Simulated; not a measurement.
**Run report: CoSi2, single-point calculation**

- system: CoSi2 (slab, 12 atoms in the cell)
- method: DFT, PBEsol, plane waves, PAW, no spin polarisation

The structure derives from an entry of the Crystallography Open Database. Figures and captions count atoms from 1; the log counts them from 0 in places.

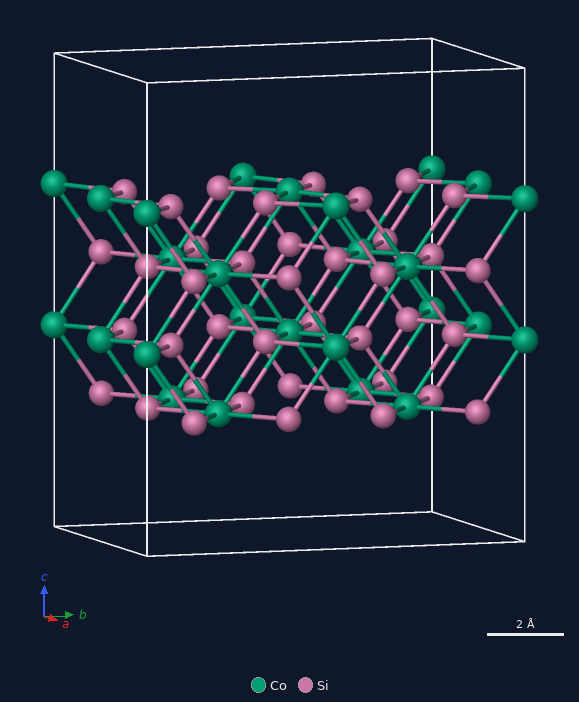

The structure as given in the input (ball-and-stick view of the 2 × 2 repeat of the cell, with the vacuum cut short, seen slightly off an axis). An atom can appear more than once, as a periodic image. Near neighbours in the periodic cell (some may lie outside the picture): Co has 6 Si at 2.29 to 2.30 Å; Si has 3 Co at 2.28 to 2.30 Å; Co has 8 Si at 2.28 to 2.31 Å; Si has 4 Co at 2.29 to 2.31 Å.

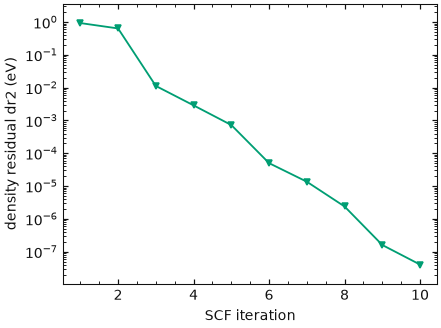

Convergence of the self-consistent field: density residual dr2 against the SCF iteration. The residual falls at every step.

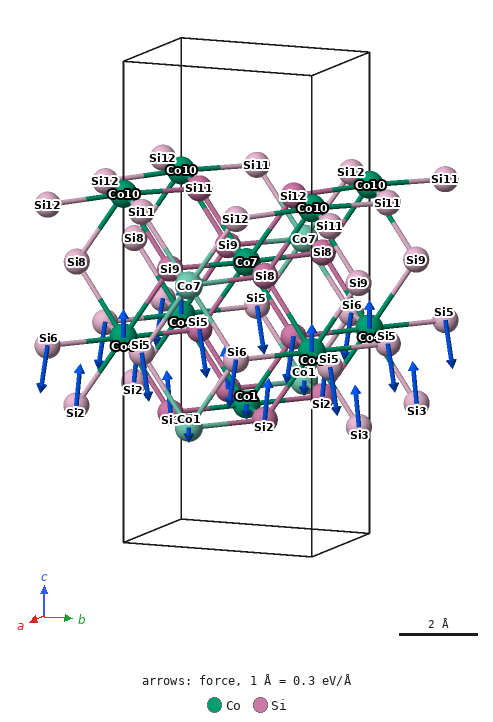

Forces on the atoms as blue arrows (ball-and-stick view of the cell of the calculation, with the vacuum cut short, seen slightly off an axis; neighbours outside the cell are drawn fainter; atoms are numbered from 1 in the order of the input); the smallest are left out. The largest act on Si5, Si6 (0.39 eV/Å); Si2, Si3 (0.33 eV/Å); Co4 (0.22 eV/Å); Co1 (0.12 eV/Å). The geometry is not a stationary point of this energy.

These pictures come from the run below.

Input
```yaml
crystal:
  lattice:
    - [3.7565103784, 0.0, 0.0]
    - [0.0, 5.3125079244, 0.0]
    - [0.0, 0.0, 22.6347655676]
  atoms:
    - { symbol: Co, position: [0.5, 0.5, 0.3755285194] }
    - { symbol: Si, position: [0.0, 0.75, 0.3755285194] }
    - { symbol: Si, position: [0.0, 0.25, 0.3755285194] }
    - { symbol: Co, position: [0.0, 0.0, 0.4585095065] }
    - { symbol: Si, position: [0.5, 0.25, 0.4585095065] }
    - { symbol: Si, position: [0.5, 0.75, 0.4585095065] }
    - { symbol: Co, position: [0.5, 0.5, 0.5407830683] }
    - { symbol: Si, position: [0.0, 0.7520075684, 0.5425426755] }
    - { symbol: Si, position: [0.0, 0.2479924316, 0.5425426755] }
    - { symbol: Co, position: [0.0, 0.0, 0.6252711156] }
    - { symbol: Si, position: [0.5, 0.2493189668, 0.6222897442] }
    - { symbol: Si, position: [0.5, 0.7506810332, 0.6222897442] }
basis:
  ecutwfc: 420
kpoints:
  mp_grid: { grid: [8, 6, 1] }
hamiltonian:
  xc: pbesol
scf:
  occupations: { method: gaussian, width: 0.1 }
  lower_state_search: "off"
output:
  forces: true
  eigenvalues: true
efield:
  axis: 3
  dipole_correction: true
  ramp_width: 0.04
```

Launched with:
```bash
dft run input.yaml --threads 2 --pin off --max-ram 5120MiB --backend cpu --events-out ev --progress --plain --runs-dir out
```

Output
```
Engine: dft, x86_64-unknown-linux-gnu
Pseudopotentials: kind: paw
Pseudopotential: Co, paw, valence charge 17, recommended cutoff 420 eV (normal), Co.paw
Pseudopotential: Si, paw, valence charge 4, recommended cutoff 420 eV (normal), Si.paw
Functional definition: PBEsol
  exchange = pbesol_x
  correlation = pbesol_c
Crystal: 12 atoms, lattice volume = 451.710 Å³
Basis set: ecut = 420 eV, 8835 PW (Γ), exchange–correlation on 54×72×320 points (8 copies of the dense FFT grid, shifted against one another)
Bands: 62, of which v1, the nominal top of the filled ones, is band 50 counted from 1 (49 counted from 0)
Symmetry: 4 space group operations
Space group: Pmm2 (ITA 25), of the structure as read, at distance tolerance 7.7e-5 Å
k-points: 20 of 48
Non-local potential: Co, projectors of the file, l = 0: 3, l = 1: 2, l = 2: 3, l = 3: 1
Non-local potential: Si, projectors of the file, l = 0: 2, l = 1: 2, l = 2: 2
PAW form: soft (Blöchl's): semilocal exchange-correlation on the pseudo side does not see the compensation charge
PAW frozen core: Co, regenerated for the run's functional, and the local potential with it (the file was generated under x = pbe(κ = 0.804, μ = 0.2195149727645171), c = pbe(β = 0.06672455060314922))
PAW frozen core: Si, regenerated for the run's functional, and the local potential with it (the file was generated under x = pbe(κ = 0.804, μ = 0.2195149727645171), c = pbe(β = 0.06672455060314922))
PAW one-centre angular grid: Co, 590 points (default); XC on 64 Gauss nodes
PAW one-centre angular grid: Si, 110 points (default); XC on 64 Gauss nodes
Initial density: superposition of atomic densities (neutral atoms: chi_scale 0, normalization atom), corrected by the library's trained network
Initial wavefunctions: pseudopotential atomic-orbital guess
Functional: x = pbesol(κ = 0.804, μ = 0.12345679012345678), c = pbesol(β = 0.046)
SCF iter   1: F=—  HF=-25345.969093 eV  |F-HF|=—  |Δ(HF+E_count)|=         —  Δρ=1.35e-2  dr2=9.32e-1  ethr=1.77e-3  p=0.000 e·Å  D=6.22e-5 V/Å  ΔV_dip=-0.00 eV  dr2_dipole=8.11e-3  V_vac-E_F(+/−)=4.97/4.97 eV  ⟨swp⟩=11.0  Hψ=6997  notcnv=0  defer=3
efield: sawtooth ramp at fractional position 0.9804 (placed from the atoms, in the widest stretch of the axis that holds none; the zero of the levels goes with the place), width 0.0400; the density the first Hamiltonian is built on has a dipole p = 0.000 e·Å; the dipole correction subtracts the counter field D = 6.22e-5 V/Å, which shifts the + side's vacuum level by -0.00 eV against the − side's; the planar-averaged density in the ramp window peaks in size at 1.0e-5 e/Å³
preconditioner: auto → LDOS  [metal: Δε(μ)=0.005 eV  Ē_g=6.376 eV  σ=0.100 eV  W_gap=0.03  n_scr=70 (ndim 8)  ℏωp=14.4 eV  f_vac=0.582  D(μ)=6.40/eV (n_scr^D=24)  β→1.0]
SCF iter   2: F=—  HF=-25345.953435 eV  |F-HF|=—  |Δ(HF+E_count)|=   1.57e-2  Δρ=1.50e-2  dr2=6.39e-1  ethr=9.32e-4  p=0.002 e·Å  D=9.03e-4 V/Å  ΔV_dip=-0.02 eV  dr2_dipole=4.84e-4  V_vac-E_F(+/−)=4.99/5.01 eV  ⟨swp⟩=2.5  Hψ=1985  notcnv=0  defer=102
SCF iter   3: F=—  HF=-25345.893843 eV  |F-HF|=—  |Δ(HF+E_count)|=   5.96e-2  Δρ=1.71e-3  dr2=1.13e-2  ethr=6.39e-4  p=0.002 e·Å  D=7.48e-4 V/Å  ΔV_dip=-0.02 eV  dr2_dipole=1.57e-5  V_vac-E_F(+/−)=5.00/5.01 eV  ⟨swp⟩=2.0  Hψ=1667  notcnv=0  defer=102
SCF iter   4: F=—  HF=-25345.899724 eV  |F-HF|=—  |Δ(HF+E_count)|=   5.88e-3  Δρ=7.99e-4  dr2=2.89e-3  ethr=1.13e-5  p=0.002 e·Å  D=7.62e-4 V/Å  ΔV_dip=-0.02 eV  dr2_dipole=1.51e-6  V_vac-E_F(+/−)=5.00/5.02 eV  ⟨swp⟩=3.5  Hψ=2802  notcnv=0  defer=102
SCF iter   5: F=—  HF=-25345.900681 eV  |F-HF|=—  |Δ(HF+E_count)|=   9.57e-4  Δρ=5.09e-4  dr2=7.26e-4  ethr=2.89e-6  p=0.002 e·Å  D=8.83e-4 V/Å  ΔV_dip=-0.02 eV  dr2_dipole=5.47e-6  V_vac-E_F(+/−)=5.01/5.03 eV  ⟨swp⟩=2.0  Hψ=1656  notcnv=0  defer=102
SCF iter   6: F=—  HF=-25345.900891 eV  |F-HF|=—  |Δ(HF+E_count)|=   2.10e-4  Δρ=1.13e-4  dr2=5.01e-5  ethr=7.26e-7  p=0.002 e·Å  D=8.78e-4 V/Å  ΔV_dip=-0.02 eV  dr2_dipole=1.23e-6  V_vac-E_F(+/−)=5.01/5.03 eV  ⟨swp⟩=2.0  Hψ=1595  notcnv=0  defer=102
SCF iter   7: F=—  HF=-25345.900820 eV  |F-HF|=—  |Δ(HF+E_count)|=   7.05e-5  Δρ=5.77e-5  dr2=1.36e-5  ethr=5.01e-8  p=0.002 e·Å  D=8.87e-4 V/Å  ΔV_dip=-0.02 eV  dr2_dipole=3.25e-7  V_vac-E_F(+/−)=5.01/5.03 eV  ⟨swp⟩=2.0  Hψ=1899  notcnv=0  defer=102
SCF iter   8: F=—  HF=-25345.900827 eV  |F-HF|=—  |Δ(HF+E_count)|=   6.45e-6  Δρ=2.29e-5  dr2=2.39e-6  ethr=1.36e-8  p=0.002 e·Å  D=8.95e-4 V/Å  ΔV_dip=-0.02 eV  dr2_dipole=2.39e-8  V_vac-E_F(+/−)=5.01/5.03 eV  ⟨swp⟩=2.0  Hψ=1541  notcnv=0  defer=102
SCF iter   9: F=—  HF=-25345.900830 eV  |F-HF|=—  |Δ(HF+E_count)|=   3.55e-6  Δρ=6.76e-6  dr2=1.60e-7  ethr=2.39e-9  p=0.002 e·Å  D=9.00e-4 V/Å  ΔV_dip=-0.02 eV  dr2_dipole=4.91e-10  V_vac-E_F(+/−)=5.01/5.03 eV  ⟨swp⟩=2.4  Hψ=1879  notcnv=0  defer=102
SCF iter  10: F=-25345.900832 eV  HF=-25345.900832 eV  |F-HF|=4.88e-7  |Δ(HF+E_count)|=   1.81e-6  Δρ=3.29e-6  dr2=4.05e-8  ethr=1.00e-10  p=0.002 e·Å  D=9.02e-4 V/Å  ΔV_dip=-0.02 eV  dr2_dipole=1.35e-9  V_vac-E_F(+/−)=5.01/5.03 eV  ⟨swp⟩=15.8  Hψ=6448  notcnv=0
SCF 1 converged in 10 iterations: F = -25345.900832 eV  dr2 = 4.05e-8
  greatest PAW one-centre occupation: 1.001 electrons in one spin orbital (limit 2), on the Co atom at site 9 (counted from 0), in its partial waves of l = 1
SCF converged after 10 iterations
Free energy (F): -25345.900832 eV
Harris-Foulkes:  -25345.900832 eV  (|F-HF|=4.88e-7)
Internal energy: -25345.863386 eV  (E = F + TS)
E sigma→0 (E₀):  -25345.882109 eV
Entropy (-TS):   -0.037447 eV (-3.121 meV/atom)
Fermi energy:    1.069714 eV
Dipole field:    D = 0.000935 V/Å  (p = 0.002333 e·Å, saw-weighted, corrected)
Work function:   Φ+ = 5.0062 eV   Φ− = 5.0273 eV
Levels:          The Fermi level and band energies are counted from a zero that moves with the ramp; work functions are not
--- Per-component energies (eV) ---
  E_band       = -2294.228289
  E_kinetic    = 2177.668172
  E_local      = -94178.341616  (includes V_loc(G=0)·N_el)
  E_nonlocal   = 2023.467292
  E_hartree    = 45438.440447
  E_xc         = -1080.166903
  E_vxc        = -1208.385963  (∫ρ·V_xc dr)
  E_paw        = -9928.829583  (= ΣΔE_a)
  E_vpaw       = -1985.532080  (= ΣTr[D̂ρ^β])
  E_aug_tail   = 0.000313  (compensation charges beyond the density's cutoff)
  E_efield     = 0.000001  (sawtooth field / dipole correction)
  E_vefield    = 0.001006  (∫n·V_field dr)
  E_ewald      = 30200.892329
  E_core_change = 1.006162  (= ΣΔE_core)
  E_smearing   = -0.037447  (= −TS)
  E_closure    = -0.000000  (closes the sum)
  Σ components = -25345.900832   (vs F -25345.900832, Δ=0.00e0)
--- Forces (eV/Å), atoms counted from 1 ---
  atom   1  Co     0.00000000     0.00000000    -0.12019297
  atom   2  Si     0.00000000     0.03412460     0.33297445
  atom   3  Si     0.00000000    -0.03412460     0.33297445
  atom   4  Co     0.00000000     0.00000000     0.22455796
  atom   5  Si     0.00000000     0.06120284    -0.38324354
  atom   6  Si     0.00000000    -0.06120284    -0.38324354
  atom   7  Co     0.00000000     0.00000000     0.00081944
  atom   8  Si     0.00000000    -0.00179713    -0.00402152
  atom   9  Si     0.00000000     0.00179713    -0.00402152
  atom  10  Co     0.00000000     0.00000000     0.00649368
  atom  11  Si     0.00000000    -0.00684120    -0.00155204
  atom  12  Si     0.00000000     0.00684120    -0.00155204
  max |Σ_I F_I| component: 7.20e-6 eV/Å
--- Band table (eV; the first three rows and the last of 20) ---
  k-point 0: bands = ["-93.4681", "-93.4074", "-93.2404", "-93.1834", "-57.0030", "-56.9331", "-56.9135", "-56.8684", "-56.8541", "-56.8213", "-56.7608", "-56.7199", "-56.6928", "-56.6741", "-56.6179", "-56.5572", "-11.7268", "-10.2565", "-8.0172", "-7.6287", "-6.4293", "-6.0585", "-5.7212", "-4.5724", "-4.5274", "-3.3264", "-3.0285", "-2.8456", "-2.4075", "-2.1893", "-2.1143", "-1.9025", "-1.8444", "-1.4913", "-1.3526", "-1.1959", "-1.1789", "-1.1087", "-1.0066", "-0.7620", "-0.6077", "-0.4278", "-0.2359", "-0.0686", "0.0086", "0.0237", "0.0341", "0.2841", "0.7770", "1.4336", "2.4487", "2.6963", "3.1617", "3.7099", "3.8587", "4.2226", "4.3520", "4.7053", "4.7244", "4.9715", "5.2548", "5.3129"]
  k-point 1: bands = ["-93.4681", "-93.4074", "-93.2404", "-93.1834", "-57.0030", "-56.9331", "-56.9135", "-56.8684", "-56.8541", "-56.8213", "-56.7608", "-56.7199", "-56.6928", "-56.6741", "-56.6179", "-56.5572", "-11.5852", "-10.1225", "-8.4183", "-7.9371", "-7.0402", "-5.8686", "-5.1099", "-4.8522", "-3.8659", "-3.4048", "-3.0379", "-2.8628", "-2.5392", "-2.1608", "-2.1229", "-1.9615", "-1.8237", "-1.3595", "-1.1356", "-1.1108", "-1.0925", "-1.0821", "-0.8247", "-0.7884", "-0.4666", "-0.3814", "-0.2506", "-0.2287", "0.0386", "0.1365", "0.1547", "0.7598", "0.7786", "1.1449", "2.2740", "3.1255", "3.1946", "3.2065", "3.2892", "3.4725", "3.9378", "4.8207", "4.9249", "4.9550", "5.5334", "5.6519"]
  k-point 2: bands = ["-93.4681", "-93.4074", "-93.2404", "-93.1834", "-57.0030", "-56.9331", "-56.9135", "-56.8684", "-56.8541", "-56.8213", "-56.7608", "-56.7199", "-56.6928", "-56.6741", "-56.6179", "-56.5572", "-11.1634", "-9.7254", "-9.5319", "-8.2645", "-7.3485", "-6.0388", "-5.4490", "-4.1934", "-3.4140", "-2.9839", "-2.8935", "-2.7517", "-2.7121", "-2.2010", "-2.0832", "-2.0426", "-1.6335", "-1.3360", "-0.9990", "-0.9139", "-0.8876", "-0.8394", "-0.7116", "-0.6298", "-0.4411", "-0.4304", "-0.3045", "0.0473", "0.2209", "0.4420", "0.6361", "0.8320", "0.8612", "1.4472", "1.8001", "2.0295", "2.2437", "2.8375", "3.2257", "3.6691", "4.1030", "4.6917", "4.7881", "4.9282", "5.0720", "5.1665"]
  k-point 19: bands = ["-93.4681", "-93.4074", "-93.2404", "-93.1834", "-57.0028", "-56.9330", "-56.9134", "-56.8683", "-56.8556", "-56.8228", "-56.7623", "-56.7197", "-56.6942", "-56.6739", "-56.6178", "-56.5571", "-8.3899", "-8.3510", "-7.9249", "-7.8754", "-7.0446", "-7.0367", "-7.0210", "-6.9403", "-4.0111", "-3.9521", "-3.8377", "-3.7665", "-2.3617", "-2.3443", "-2.2582", "-2.1982", "-1.5166", "-1.4861", "-1.2970", "-1.2721", "-0.9715", "-0.8842", "-0.7343", "-0.7012", "-0.6637", "-0.6535", "-0.5063", "-0.4620", "-0.0873", "-0.0385", "0.3601", "0.3913", "0.4748", "0.6523", "0.9027", "0.9484", "2.6497", "2.6851", "3.1166", "3.1710", "4.3521", "4.3896", "4.7932", "4.8024", "4.8157", "4.9328"]
```

Key numbers

- outcome: converged
- electrons treated: 100
- free energy: −25345.9008 eV
- Fermi energy: 1.070 eV
- gap on the k-point mesh: none (metallic)
- largest force (length of the vector): 0.388 eV/Å
- hardware: 2 threads of AMD EPYC (Zen 3), 32 GiB of memory available, shared host
- wall time: 35 s (CPU time 70 s)
- peak memory: 0.89 GiB

Remarks

Settings noted for this run: scf.lower_state_search set to off. The run has no spin polarisation, so a magnetic state may lie lower.
